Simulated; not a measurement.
One cell, run at 12 values of the plane-wave cutoff (density cutoff scaled with it).
- system: Mo2N (R-3m, 3 atoms in the cell)
- method: DFT PBEsol, scalar-relativistic, plane waves, PAW; 18×18×18 k-mesh, Gaussian smearing of 0.1 eV
ΔE is the free energy less its value at the largest setting, 850 eV.
Dashed lines or grey bands mark the tolerance: 1 meV/atom and 0.005 eV/Å.
On logarithmic panels, open markers lie below the reference value and filled ones above.
The atoms sit off their equilibrium sites.
Values: 150 eV, 200 eV, 250 eV, 300 eV, 350 eV, 380 eV, 420 eV, 460 eV, 520 eV, 600 eV, 700 eV and 850 eV.

Question: How do the results converge (to 1 meV/atom and 0.005 eV/Å)?

Answer: The free energy is within 1 meV/atom of the largest setting's value from 460 eV on. It is off by 15000 meV/atom at 150 eV, 140 meV/atom at 300 eV and 2.3 meV/atom at 420 eV (always above it). The largest force is within 0.005 eV/Å of the largest setting's value from 380 eV on. It is off by 7 eV/Å at 150 eV, 0.29 eV/Å at 250 eV and 0.011 eV/Å at 350 eV (on both sides of it). The smaller bases give higher energies, which fall towards the limit as the basis grows.

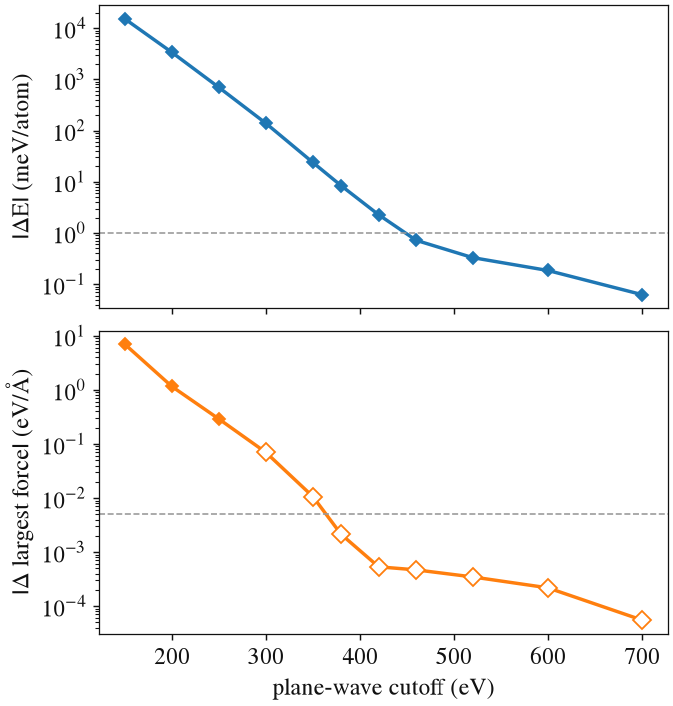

Cost: 12 timed runs behind this (PBEsol single point; inputs of 3 atoms) needed 5.3 to 29 s of wall time each (median 14 s), on one thread of Intel Xeon Platinum 8488C (Sapphire Rapids). Launch command: `dft run input.yaml --threads 1 --pin off --max-ram 2560MiB --backend cpu --events-out ev --progress --plain --runs-dir out`. The hosts were shared with other jobs. The program was a development build.
